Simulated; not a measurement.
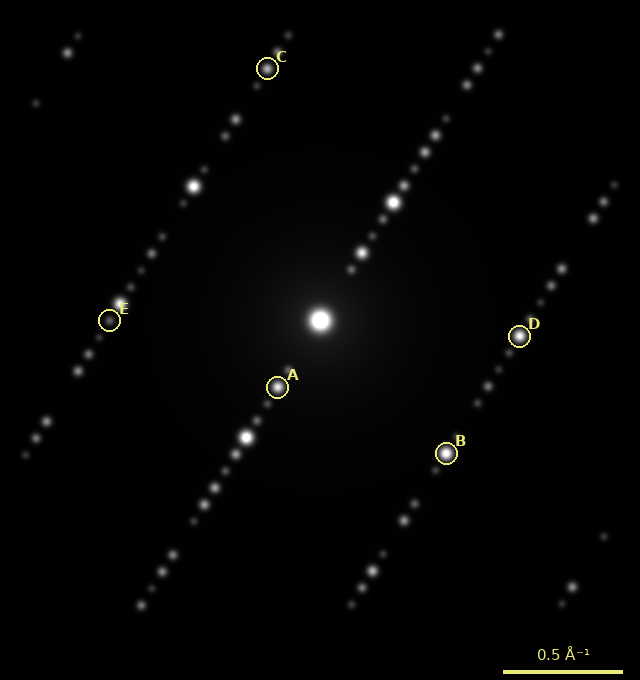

The pattern is a kinematic simulation for 200 kV electrons (no multiple scattering; isotropic B = 0.5 Å²). The zone axis points towards the electron source and the pattern is seen from the source side.

Sn₄As₃, space group R-3m (No. 166), a = 4.073 Å, c = 35.907 Å (hexagonal axes). Structure: the geometry relaxed (final pressure about 1.7 GPa) with the program, DFT, PAW plane waves, r2scan.

```
As Sn
1.0
     4.07262    0.00000    0.00000
    -2.03631    3.52699    0.00000
     0.00000    0.00000   35.90708
As Sn
9 12
Direct
  0.00000 0.00000 0.00000
  0.33333 0.66667 0.23690
  0.33333 0.66667 0.09643
  0.66667 0.33333 0.33333
  0.00000 0.00000 0.57024
  0.00000 0.00000 0.42976
  0.33333 0.66667 0.66667
  0.66667 0.33333 0.90357
  0.66667 0.33333 0.76310
  0.66667 0.33333 0.19738
  0.00000 0.00000 0.13595
  0.66667 0.33333 0.04448
  0.00000 0.00000 0.28885
  0.33333 0.66667 0.53072
  0.66667 0.33333 0.46928
  0.33333 0.66667 0.37781
  0.66667 0.33333 0.62219
  0.00000 0.00000 0.86405
  0.33333 0.66667 0.80262
  0.00000 0.00000 0.71115
  0.33333 0.66667 0.95552
```

Spot A is indexed 0 0 -12 and spot B -1 3 -7.

**Index the other marked spots.**

C = −(7/4)A − B = 1 -3 28 (d = 0.924 Å). D = −(7/4)A + B = -1 3 14 (d = 1.183 Å). E = 2A − B = 1 -3 -17 (d = 1.127 Å).

**Find the zone axis.**

The cross product of A and B is parallel to [310]; every spot obeys hu + kv + lw = 0.

**What are the spacings of A and B and the angle between them?**

d(A) = 2.992 Å, d(B) = 1.290 Å, and the angle is 75.4°.

Cost: the run behind this (7 atoms in its input) took 7 min on 2 threads of Arm Neoverse V1. Launch command: `dft run input.yaml --threads 2 --pin off --max-ram 3584MiB --backend cpu --events-out ev --progress --plain --runs-dir out`. The host was shared, so the time is rough. The program was a development build.
